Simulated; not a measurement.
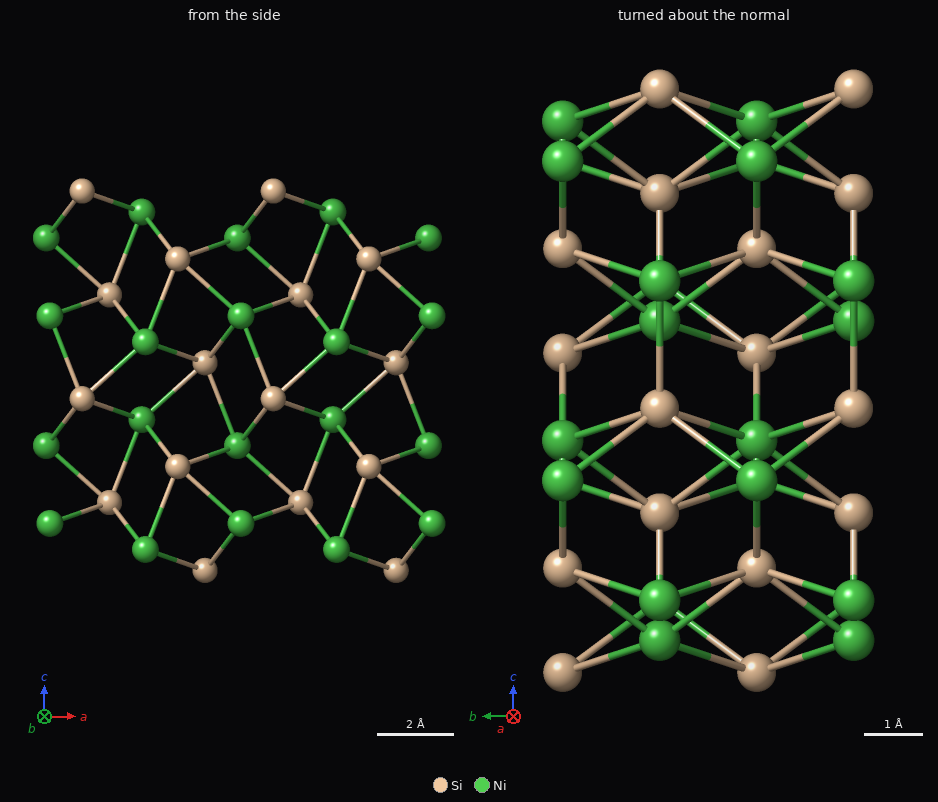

A ball-and-stick picture of a periodic slab, seen from the side and turned about the normal. The surface normal points up in side views; the vacuum is left out. 2×2 cells are drawn in the plane, with atoms at the edges repeated.

The cell holds 8 Si, 8 Ni.

**How is each face terminated?**

The top face ends in Si, the bottom face in Si. The two faces are alike.

**How far apart are the outermost atoms along the normal?**

About 10 Å from the lowest to the highest atom.

Provenance: a measured structure from the Crystallography Open Database. The crystal was then opened or pressed together across a cut. A calculation with the program used it as input.

At this level of theory the run's own cell isn't at rest (forces up to 0.7 eV/Å), so its distances can differ from those at equilibrium, the more so the softer the solid.

Run time: the PBEsol single point behind this (16 atoms in its input) needed 86 s of wall time on 2 threads of Intel Xeon 6975P-C (Granite Rapids), with a peak memory of 2.4 GiB. The host was shared, so the time is rough. The program was a development build.
